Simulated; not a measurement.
TlBiSe2: geometry relaxation (part 1 of 2)

System: TlBiSe2 (4 atoms in the cell).
Method: DFT, PBE, plane waves, PAW, no spin polarisation.

The structure derives from a Materials Project entry. Figures and captions count atoms from 1; the log counts them from 0 in places.

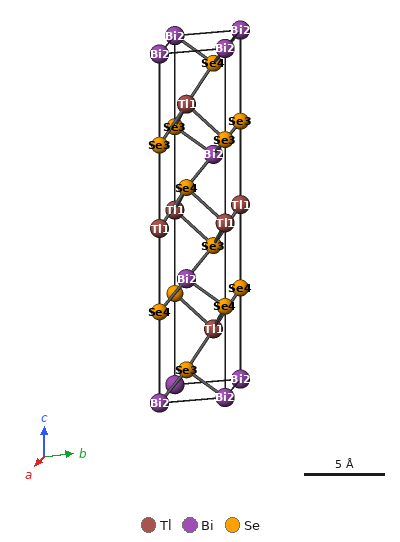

The structure as given in the input (ball-and-stick view of the cell 3 times as large as that of the calculation, set on its symmetry axes, seen slightly off an axis; atoms are numbered from 1 in the order of the input). Near neighbours in the crystal (not all of them lie inside the picture): Tl has 6 Se at 3.30 Å; Bi has 6 Se at 2.99 Å; Se has 3 Bi at 2.99 Å and 3 Tl at 3.30 Å.

## Input file
```yaml
crystal:
  lattice:
    - [2.159043298, 1.2465242293, 7.6203505938]
    - [-2.159043298, 1.2465242293, 7.6203505938]
    - [0.0, -2.4930484586, 7.6203505938]
  atoms:
    - { symbol: Tl, position: [0.5, 0.5, 0.5] }
    - { symbol: Bi, position: [0.0, 0.0, 0.0] }
    - { symbol: Se, position: [0.738907659, 0.738907659, 0.738907659] }
    - { symbol: Se, position: [0.261092341, 0.261092341, 0.261092341] }
basis:
  ecutwfc: 420
kpoints:
  mp_grid: { grid: [6, 6, 6] }
hamiltonian:
  xc: pbe
scf:
  occupations: { method: gaussian, width: 0.01 }
output:
  forces: true
  stress: true
  eigenvalues: true
  write_density: true
  write_potential: true
  elf: true
  volumetric_format: npy
relax:
  adjacent_minimum: "off"
  f_tol: 0.001
  max_steps: 60
  cell: { stress_tol: 0.01 }
```

Hardware: 1 thread of AMD EPYC (Zen 3), 189 GiB of memory available, shared host.

Run as:
```bash
dft run input.yaml --threads 1 --pin off --max-ram 2560MiB --backend cpu --events-out ev --progress --plain --runs-dir out
```

## Log
```
basis.fft_grid_basis auto: the FFT boxes are laid along the combinations [[1, -1, 0], [0, 1, 0], [0, -1, 1]] of the cell's own vectors, 4.318, 8.018 and 4.318 Å long. The dense box has 30×54×30 points. Along the cell's own vectors, as sized, it would have 54×54×54, 3.24 times as many. Of the 12 symmetry operations that the crystal satisfies within crystal.symmetry.tolerance (time reversal apart; of a slab, those that keep its plane) the dense box along the cell's own vectors carries 12, and the one as laid loses 8 of those. basis.fft_grid_basis: typed keeps the cell's own vectors: state it where this run's energies or levels are differenced outside the engine with another run's, or held beside a run that keeps those vectors. Those combinations have planes normal to reciprocal vector 3, as the cell's own vectors have. Each planar average written beside output.write_density, output.write_potential has a row for each plane of the box: 30. The volumetric files lie along those combinations, not along the cell's own vectors: a cube or XSF file states them, and fields.json those of NumPy files.
Engine: dft, x86_64-unknown-linux-gnu
Pseudopotentials: kind: paw
Pseudopotential: Tl, paw, valence charge 13, recommended cutoff 420 eV (normal), Tl.paw
Pseudopotential: Bi, paw, valence charge 15, recommended cutoff 420 eV (normal), Bi.paw
Pseudopotential: Se, paw, valence charge 16, recommended cutoff 420 eV (normal), Se.paw
Functional definition: PBE
  parameter kappa = 0.804
  parameter beta = 0.06672455060314922
  exchange = pbe_x(kappa = kappa, mu = beta*pi^2/3)
  correlation = pbe_c(beta = beta)
Crystal: 4 atoms, lattice volume = 123.052 Å³
Basis set: ecut = 420 eV, 2419 PW (Γ), FFT grids on a1−a2, a2, −a2+a3, exchange–correlation on 60×108×60 points (8 copies of the dense FFT grid, shifted against one another)
Bands: 36, of which v1, the nominal top of the filled ones, is band 30 counted from 1 (29 counted from 0)
Symmetry: 12 space group operations
Space group: R-3m (ITA 166), of the structure as read, at distance tolerance 5.0e-5 Å
k-points: 32 of 216
Non-local potential: Tl, projectors of the file, l = 0: 2, l = 1: 2, l = 2: 2, l = 3: 1
Non-local potential: Bi, projectors of the file, l = 0: 2, l = 1: 2, l = 2: 2, l = 3: 2
Non-local potential: Se, projectors of the file, l = 0: 2, l = 1: 2, l = 2: 3, l = 3: 1
PAW form: soft (Blöchl's): semilocal exchange-correlation on the pseudo side does not see the compensation charge
PAW one-centre angular grid: Tl, 590 points (default); XC on 64 Gauss nodes
PAW one-centre angular grid: Bi, 590 points (default); XC on 64 Gauss nodes
PAW one-centre angular grid: Se, 590 points (default); XC on 64 Gauss nodes
Initial density: superposition of atomic densities (neutral atoms: chi_scale 0, normalization atom), corrected by the library's trained network
Initial wavefunctions: pseudopotential atomic-orbital guess
Functional: x = pbe(κ = 0.804, μ = 0.2195149727645171), c = pbe(β = 0.06672455060314922)
SCF iter   1: F=—  HF=-34780.669785 eV  |F-HF|=—  |Δ(HF+E_count)|=         —  Δρ=7.15e-4  dr2=9.74e-4  ethr=1.77e-3  ⟨swp⟩=7.8  Hψ=4863  notcnv=0
preconditioner: auto → Resta (q_TF=auto, 2.420 Å⁻¹)  ε∞=4.0  [insulator: Δε(μ)=0.226 eV  Ē_g=10.531 eV  σ=0.010 eV  W_gap=1.00  n_scr=28 (ndim 8)  ℏωp=18.3 eV  f_vac=0.041  D(μ)=0.00/eV (n_scr^D=0)  ε∞_Penn≈4.0]
SCF iter   2: F=—  HF=-34780.667910 eV  |F-HF|=—  |Δ(HF+E_count)|=   1.88e-3  Δρ=3.28e-4  dr2=1.08e-4  ethr=1.62e-6  ⟨swp⟩=2.6  Hψ=2244  notcnv=0  defer=50
SCF iter   3: F=—  HF=-34780.668035 eV  |F-HF|=—  |Δ(HF+E_count)|=   1.25e-4  Δρ=1.60e-4  dr2=3.13e-5  ethr=1.80e-7  ⟨swp⟩=2.0  Hψ=1480  notcnv=0  defer=50
SCF iter   4: F=—  HF=-34780.668088 eV  |F-HF|=—  |Δ(HF+E_count)|=   5.35e-5  Δρ=4.77e-5  dr2=4.96e-6  ethr=5.21e-8  ⟨swp⟩=2.0  Hψ=1577  notcnv=0  defer=50
SCF iter   5: F=—  HF=-34780.668094 eV  |F-HF|=—  |Δ(HF+E_count)|=   6.20e-6  Δρ=1.59e-5  dr2=4.85e-7  ethr=8.27e-9  ⟨swp⟩=2.9  Hψ=2054  notcnv=0  defer=50
SCF iter   6: F=-34780.668095 eV  HF=-34780.668095 eV  |F-HF|=1.00e-7  |Δ(HF+E_count)|=   6.04e-7  Δρ=6.69e-6  dr2=8.79e-8  ethr=1.67e-10  ⟨swp⟩=13.4  Hψ=9344  notcnv=0
SCF 1 converged in 6 iterations: F = -34780.668095 eV  dr2 = 8.79e-8
  Residual-converged pass: ⟨swp⟩=1.0  Hψ=1281  notcnv=0  max |occ|·‖R‖ = 7.0e-9 eV (tolerance 1.0e-8 eV)  dr2=8.79e-8  dr2_onsite=2.61e-8  max |Δocc| = 3.7e-68
  greatest PAW one-centre occupation: 1.000 electrons in one spin orbital (limit 2), on the Se atom at site 3 (counted from 0), in its partial waves of l = 2
relax step   1: F+E_penalty+E_count = -34780.66809500 eV  Δ(F+E_penalty+E_count) = +0.000e0 eV  max|allowed force component| = 3.226e-4 eV/Å  Δτ_max = 0.0000 Å  P = +0.004 GPa  Ω = 123.052 Å³  (6 SCF iters, dr2 threshold 1.00e-7 eV, accepted)
Crystal: 4 atoms, lattice volume = 123.065 Å³
Initial density: handed on by an earlier stage of this run
Initial wavefunctions: those handed on with the density
iter 1 solved again at ethr=1.33e-9 eV; its pass at ethr=3.10e-3 eV (dr2=7.96e-7 eV) is discarded
SCF iter   1: F=—  HF=-34780.668099 eV  |F-HF|=—  |Δ(HF+E_count)|=         —  Δρ=1.19e-5  dr2=5.57e-7  ethr=1.33e-9  ⟨swp⟩=3.0  Hψ=5903  notcnv=0
preconditioner: auto → Resta (q_TF=auto, 2.420 Å⁻¹)  ε∞=4.0  [insulator: Δε(μ)=0.234 eV  Ē_g=10.531 eV  σ=0.010 eV  W_gap=1.00  n_scr=28 (ndim 8)  ℏωp=18.3 eV  f_vac=0.043  D(μ)=0.00/eV (n_scr^D=0)  ε∞_Penn≈4.0]
SCF iter   2: F=—  HF=-34780.668095 eV  |F-HF|=—  |Δ(HF+E_count)|=   3.59e-6  Δρ=6.90e-6  dr2=1.31e-7  ethr=9.29e-10  ⟨swp⟩=2.0  Hψ=1331  notcnv=0
SCF iter   3: F=—  HF=-34780.668095 eV  |F-HF|=—  |Δ(HF+E_count)|=   4.98e-8  Δρ=2.78e-6  dr2=1.91e-8  ethr=2.18e-10  ⟨swp⟩=2.1  Hψ=1421  notcnv=0
SCF iter   4: F=—  HF=-34780.668095 eV  |F-HF|=—  |Δ(HF+E_count)|=   1.38e-8  Δρ=1.10e-6  dr2=2.83e-9  ethr=3.18e-11  ⟨swp⟩=2.0  Hψ=2112  notcnv=0
SCF iter   5: F=-34780.668095 eV  HF=-34780.668095 eV  |F-HF|=2.18e-10  |Δ(HF+E_count)|=   2.74e-9  Δρ=4.14e-7  dr2=2.35e-10  ethr=1.00e-12  ⟨swp⟩=7.2  Hψ=6339  notcnv=0
SCF 2 converged in 5 iterations: F = -34780.668095 eV  dr2 = 2.35e-10
relax step   2: F+E_penalty+E_count = -34780.66809538 eV  Δ(F+E_penalty+E_count) = -3.769e-7 eV  max|allowed force component| = 1.273e-3 eV/Å  Δτ_max = 0.0000 Å  P = -0.000 GPa  Ω = 123.065 Å³  energy of the carried Pulay correction = -1.829e-6 eV  (5 SCF iters, dr2 threshold 5.66e-10 eV, accepted)
Crystal: 4 atoms, lattice volume = 123.087 Å³
iter 1 solved again at ethr=2.39e-9 eV; its pass at ethr=3.10e-3 eV (dr2=1.43e-6 eV) is discarded
SCF iter   1: F=—  HF=-34780.668096 eV  |F-HF|=—  |Δ(HF+E_count)|=         —  Δρ=3.61e-5  dr2=1.28e-6  ethr=2.39e-9  ⟨swp⟩=3.0  Hψ=5553  notcnv=0
preconditioner: auto → Resta (q_TF=auto, 2.420 Å⁻¹)  ε∞=4.0  [insulator: Δε(μ)=0.235 eV  Ē_g=10.531 eV  σ=0.010 eV  W_gap=1.00  n_scr=28 (ndim 8)  ℏωp=18.3 eV  f_vac=0.043  D(μ)=0.00/eV (n_scr^D=0)  ε∞_Penn≈4.0]
SCF iter   2: F=—  HF=-34780.668093 eV  |F-HF|=—  |Δ(HF+E_count)|=   3.66e-6  Δρ=1.52e-5  dr2=2.37e-7  ethr=2.14e-9  ⟨swp⟩=2.0  Hψ=1335  notcnv=0
SCF iter   3: F=—  HF=-34780.668092 eV  |F-HF|=—  |Δ(HF+E_count)|=   8.08e-8  Δρ=2.36e-6  dr2=8.75e-9  ethr=3.95e-10  ⟨swp⟩=2.0  Hψ=2014  notcnv=0
SCF iter   4: F=—  HF=-34780.668092 eV  |F-HF|=—  |Δ(HF+E_count)|=   2.03e-9  Δρ=1.07e-6  dr2=1.24e-9  ethr=1.46e-11  ⟨swp⟩=2.0  Hψ=2112  notcnv=0
SCF iter   5: F=—  HF=-34780.668092 eV  |F-HF|=—  |Δ(HF+E_count)|=  7.49e-10  Δρ=4.14e-7  dr2=2.36e-10  ethr=2.07e-12  ⟨swp⟩=2.0  Hψ=2112  notcnv=0
SCF iter   6: F=-34780.668092 eV  HF=-34780.668092 eV  |F-HF|=7.28e-12  |Δ(HF+E_count)|=  1.38e-10  Δρ=8.52e-8  dr2=1.69e-11  ethr=1.00e-12  ⟨swp⟩=6.2  Hψ=5338  notcnv=0
SCF 3 converged in 6 iterations: F = -34780.668092 eV  dr2 = 1.69e-11
relax step   3: F+E_penalty+E_count = -34780.66809249 eV  Δ(F+E_penalty+E_count) = +2.886e-6 eV  max|allowed force component| = 1.172e-3 eV/Å  Δτ_max = 0.0006 Å  P = -0.001 GPa  Ω = 123.087 Å³  energy of the carried Pulay correction = -5.041e-6 eV  (6 SCF iters, dr2 threshold 1.01e-10 eV, accepted)
Crystal: 4 atoms, lattice volume = 123.075 Å³
iter 1 solved again at ethr=4.54e-10 eV; its pass at ethr=3.10e-3 eV (dr2=2.72e-7 eV) is discarded
SCF iter   1: F=—  HF=-34780.668098 eV  |F-HF|=—  |Δ(HF+E_count)|=         —  Δρ=1.63e-5  dr2=2.65e-7  ethr=4.54e-10  ⟨swp⟩=2.0  Hψ=5018  notcnv=0
SCF iter   2: F=—  HF=-34780.668095 eV  |F-HF|=—  |Δ(HF+E_count)|=   3.48e-6  Δρ=6.69e-6  dr2=4.59e-8  ethr=4.41e-10  ⟨swp⟩=2.1  Hψ=1392  notcnv=0
SCF iter   3: F=—  HF=-34780.668095 eV  |F-HF|=—  |Δ(HF+E_count)|=   1.73e-8  Δρ=1.15e-6  dr2=1.92e-9  ethr=7.65e-11  ⟨swp⟩=2.0  Hψ=1992  notcnv=0
SCF iter   4: F=—  HF=-34780.668095 eV  |F-HF|=—  |Δ(HF+E_count)|=  4.37e-10  Δρ=4.70e-7  dr2=2.20e-10  ethr=3.20e-12  ⟨swp⟩=2.0  Hψ=2112  notcnv=0
SCF iter   5: F=-34780.668095 eV  HF=-34780.668095 eV  |F-HF|=0.00e0  |Δ(HF+E_count)|=  1.02e-10  Δρ=1.86e-7  dr2=3.45e-11  ethr=1.00e-12  ⟨swp⟩=6.1  Hψ=5596  notcnv=0
SCF 4 converged in 5 iterations: F = -34780.668095 eV  dr2 = 3.45e-11
relax step   4: F+E_penalty+E_count = -34780.66809453 eV  Δ(F+E_penalty+E_count) = -2.038e-6 eV  max|allowed force component| = 1.012e-5 eV/Å  Δτ_max = 0.0003 Å  P = +0.000 GPa  Ω = 123.075 Å³  energy of the carried Pulay correction = -3.360e-6 eV  (5 SCF iters, dr2 threshold 8.59e-11 eV, accepted)
Initial wavefunctions: pseudopotential atomic-orbital guess (no wavefunctions were taken with the density)
iter 1 solved again at ethr=3.97e-8 eV; its pass at ethr=3.10e-3 eV (dr2=2.38e-5 eV) is discarded
SCF iter   1: F=—  HF=-34780.668105 eV  |F-HF|=—  |Δ(HF+E_count)|=         —  Δρ=8.87e-7  dr2=2.60e-10  ethr=3.97e-8  ⟨swp⟩=4.0  Hψ=8418  notcnv=0
eigensolver tolerance schedule: the retry pair's looser diagonalisation over-reported the residual by 91622.56 of it (diagonalisation noise at an unbounded share of the residual, at the tolerance the schedule requests for it); recorded, not acted on — ethr = c·dr2/N_el stays at c = 1.0e-1
SCF iter   2: F=—  HF=-34780.668102 eV  |F-HF|=—  |Δ(HF+E_count)|=   2.80e-6  Δρ=4.49e-7  dr2=7.56e-11  ethr=1.00e-12  ⟨swp⟩=3.9  Hψ=3316  notcnv=0
SCF iter   3: F=—  HF=-34780.668102 eV  |F-HF|=—  |Δ(HF+E_count)|=  8.00e-11  Δρ=2.16e-7  dr2=1.86e-11  ethr=1.00e-12  ⟨swp⟩=1.0  Hψ=1152  notcnv=0
SCF iter   4: F=—  HF=-34780.668102 eV  |F-HF|=—  |Δ(HF+E_count)|=  2.91e-11  Δρ=4.37e-8  dr2=1.76e-12  ethr=1.00e-12  ⟨swp⟩=1.0  Hψ=1152  notcnv=0
SCF iter   5: F=-34780.668102 eV  HF=-34780.668102 eV  |F-HF|=1.46e-11  |Δ(HF+E_count)|=    0.00e0  Δρ=1.38e-8  dr2=3.38e-13  ethr=1.00e-12  ⟨swp⟩=5.2  Hψ=4861  notcnv=0
SCF 5 converged in 5 iterations: F = -34780.668102 eV  dr2 = 3.38e-13
relax step   5: F+E_penalty+E_count = -34780.66810229 eV  Δ(F+E_penalty+E_count) = -7.761e-6 eV  max|allowed force component| = 7.030e-6 eV/Å  Δτ_max = 0.0000 Å  P = +0.000 GPa  Ω = 123.075 Å³  stress off target by 4.40e-5 GPa  SCF on the basis re-selected at this cell (its energy is not comparable with the rows above)  (5 SCF iters)
```

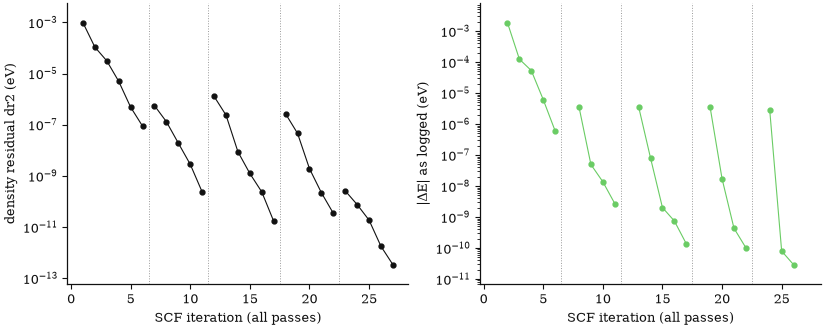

Convergence of the self-consistent field: density residual dr2 and size of the energy change against the SCF iteration. The dotted lines part the SCF passes of the relaxation: geometry steps, rejected trials and re-solves on a re-selected basis. The 5 passes take 5 to 6 iterations each, 27 in all.

The PBE cell relaxation behind this (4 atoms in its input) took 86 s of wall time on one thread of AMD EPYC (Zen 3). The machine was shared with other jobs. The program was a development build.
